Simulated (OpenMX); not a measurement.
## MgSc: 7 runs along one coordinate

System: MgSc (Pm-3m, 2 atoms in the cell).
Method: Kohn-Sham DFT of a periodic cell, PBE, OpenMX 2013 PBE set, no spin polarisation (OpenMX 3.8.5).

The 7 runs differ only in the geometry, by an even scaling of the cell at fixed fractional positions. The structure derives from a Materials Project entry.

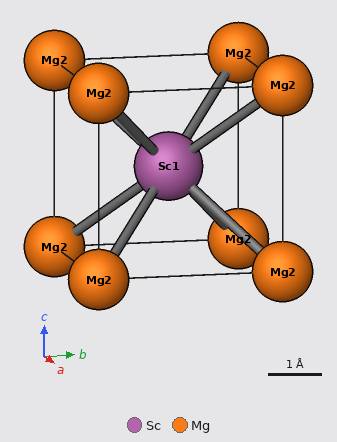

Figure 1. The structure of run 4 (ball-and-stick view of the cell of the calculation, seen slightly off an axis; atoms are numbered from 1 in the order of the input).

**Input of run 4**
```
System.CurrrentDirectory             ./
System.Name                          MgSc
DATA.PATH                            ./DFT_DATA13
level.of.stdout                      1
level.of.fileout                     0
Species.Number                       2
<Definition.of.Atomic.Species
  Sc  Sc7.0-s3p2d2           Sc_PBE13
  Mg  Mg7.0-s3p2d1           Mg_PBE13
Definition.of.Atomic.Species>

Atoms.Number                         2
Atoms.SpeciesAndCoordinates.Unit     FRAC
<Atoms.SpeciesAndCoordinates
    1  Sc    0.5000000000    0.5000000000    0.5000000000   5.500  5.500
    2  Mg    0.0000000000    0.0000000000    0.0000000000   4.000  4.000
Atoms.SpeciesAndCoordinates>

Atoms.UnitVectors.Unit               Ang
<Atoms.UnitVectors
     3.5964512400    0.0000000000    0.0000000000
     0.0000000000    3.5964512400    0.0000000000
     0.0000000000    0.0000000000    3.5964512400
Atoms.UnitVectors>

scf.XcType                           GGA-PBE
scf.SpinPolarization                 off
scf.ElectronicTemperature            580.226
scf.energycutoff                     500.0
scf.maxIter                          100
scf.EigenvalueSolver                 band
scf.Kgrid                            7 7 7
scf.Mixing.Type                      rmm-diisk
scf.Init.Mixing.Weight               0.05
scf.Min.Mixing.Weight                0.001
scf.Max.Mixing.Weight                0.3
scf.Mixing.History                   25
scf.Mixing.StartPulay                8
scf.criterion                        1.0e-8
scf.stress.tensor                    on
MD.Type                              nomd
```

Command:
```bash
openmx MgSc.dat -nt 1 > MgSc.std
```

Run 2 has the same physical settings and fractional positions; its lattice vectors (Å) are:
```
   3.547845    0.000000    0.000000
   0.000000    3.547845    0.000000
   0.000000    0.000000    3.547845
```

**Results, with one run withheld**

| run | volume per atom (Å³) | free energy per atom, from the lowest run given (meV) |
| --- | --- | --- |
| 1 | 21.864 | 15.72 |
| 2 | 22.329 | ? |
| 3 | 22.794 | 1.78 |
| 4 | 23.259 | 0.00 |
| 5 | 23.724 | 1.14 |
| 6 | 24.189 | 4.87 |
| 7 | 24.655 | 11.13 |

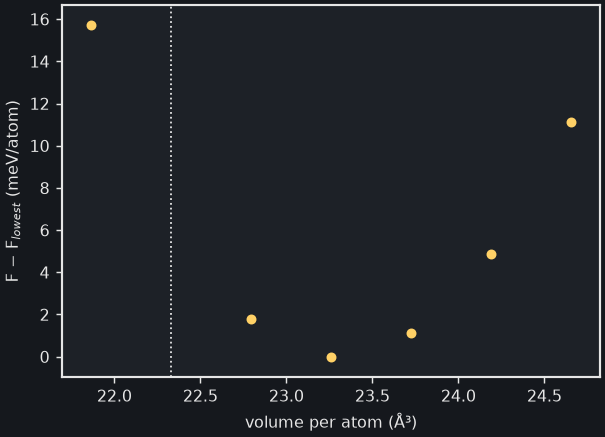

Figure 2. Free energy per atom of the runs given; the dotted line marks run 2.

What should run 2 give?

A cubic polynomial in V^(−2/3) (the Birch–Murnaghan form), fitted to the 6 runs given, misses them by at most 0.04 meV per atom. With x = V^(−2/3) − 0.12229 Å⁻², it reads F = 0.0059913 − 302.96 x + 5.4982e+05 x² + 8.3674e+05 x³ (meV per atom). At run 2 it gives 6.92 meV per atom, and the run itself gives 6.97. The fit has its minimum at 23.305 Å³ per atom, where V d²F/dV² gives 50.5 GPa: the bulk modulus at this level, since symmetry fixes the shape and the positions.

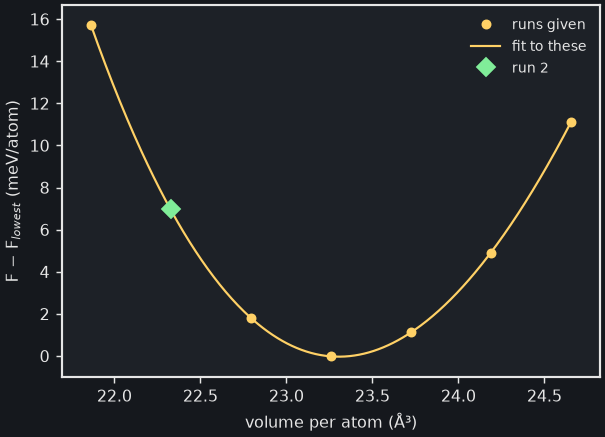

Figure 3. The fit and the withheld run.

**Some lines of the output (run 2)**
```
[...]
  Cell_Volume =    301.363235663148 (Bohr^3)
        Total energy (Hartree) at MD = 1
   kloop=0
   kloop=1
   kloop=171
```

Notes: With a small basis of atomic orbitals these values can differ much from converged plane-wave results.

Timing: 7 timed runs behind this (PBE single point; inputs of 2 atoms) needed 50 to 55 s of wall time each (median 52 s), on one thread of Arm Neoverse V2. The hosts were shared, so the times are rough.
